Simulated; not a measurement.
Input

```
crystal:
  lattice:
    - [3.8450687047, 0.0, 0.0]
    - [-1.9225343524, 3.3299271776, 0.0]
    - [0.0, 0.0, 5.015049]
  atoms:
    - { symbol: Ge, position: [0.6666666667, 0.3333333333, 0.75] }
    - { symbol: Ge, position: [0.3333333333, 0.6666666667, 0.25] }
    - { symbol: Co, position: [0.3333333333, 0.6666666667, 0.75], spin: 2.0 }
    - { symbol: Co, position: [0.0, 0.0, 0.0], spin: 2.0 }
    - { symbol: Co, position: [0.0, 0.0, 0.5], spin: 2.0 }
    - { symbol: Co, position: [0.6666666667, 0.3333333333, 0.25], spin: 2.0 }
hamiltonian:
  xc: pbesol
  pseudopotentials: { kind: paw }
magnetization:
  spin_polarized: true
kpoints:
  mp_grid: { grid: [7, 7, 5] }
scf:
  occupations: { method: fermi_dirac, width: 0.05 }
output:
  forces: true
  stress: true
  eigenvalues: true
  write_density: true
  write_potential: true
  elf: true
  volumetric_format: npy
relax:
  f_tol: 0.01
  max_steps: 40
```

Launched as:

```sh
dft run input.yaml --threads 2 --pin off --max-ram 5632MiB --backend cpu --events-out ev --progress --plain --runs-dir out
```

Below, planes, directions and counts refer to the conventional cell (a = 3.85 Å, b = 3.85 Å, c = 5.02 Å, α = 90.00°, β = 90.00°, γ = 120.00°).

The fields are those of the run's last geometry, not of the input's.

Space group P6₃/mmc; a cell that goes back to a database of computed crystals (as listed there, or changed since), not necessarily the ambient phase; computed pressure about 11 GPa in this cell; the program warned that a starting moment wasn't kept; spin-polarised, but the moments vanished.

Theory: Kohn-Sham DFT of a periodic cell, PBEsol, built-in PAW.

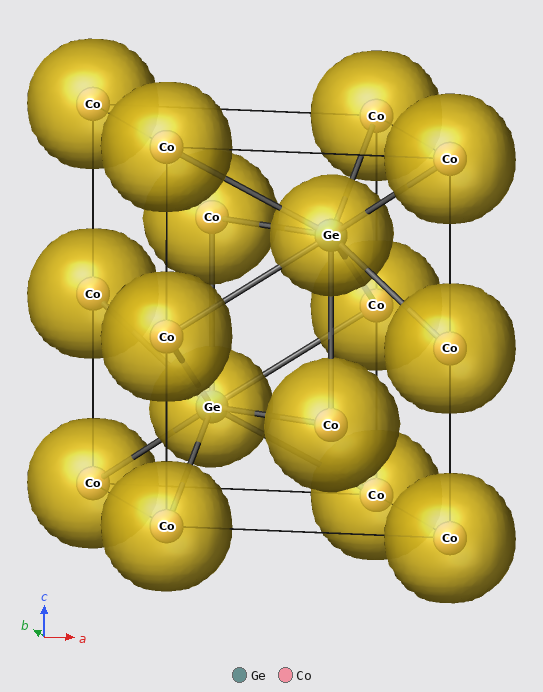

Co2Ge. Isosurface of the valence electron density at 0.8 e/Å³ (yellow), seen slightly off an axis. Sticks mark near contacts.

How is the density connected at this value?

At this value the density breaks into separate islands; it holds about 80 % of the electrons treated as valence (semicore included). It bridges none of the near contacts. It is pinched off along the sampled Co–Ge (2.22 Å), Co–Ge (2.51 Å) and Co–Ge (2.55 Å) contacts. On the grid the lowest density along these lines, outside the cores, is 0.59 e/Å³ (Co–Ge, 2.22 Å), 0.34 e/Å³ (Co–Ge, 2.51 Å) and 0.35 e/Å³ (Co–Ge, 2.55 Å).

Does the calculation give a band gap?

It is metallic or semimetallic at this level of theory: no gap opens.

Run time: the PBEsol relaxation behind this (6 atoms in its input) took 14 s (wall time) on 2 threads of Arm Neoverse V2, with a peak memory of 0.47 GiB. The host was shared, so the time is rough. The program was a development build.
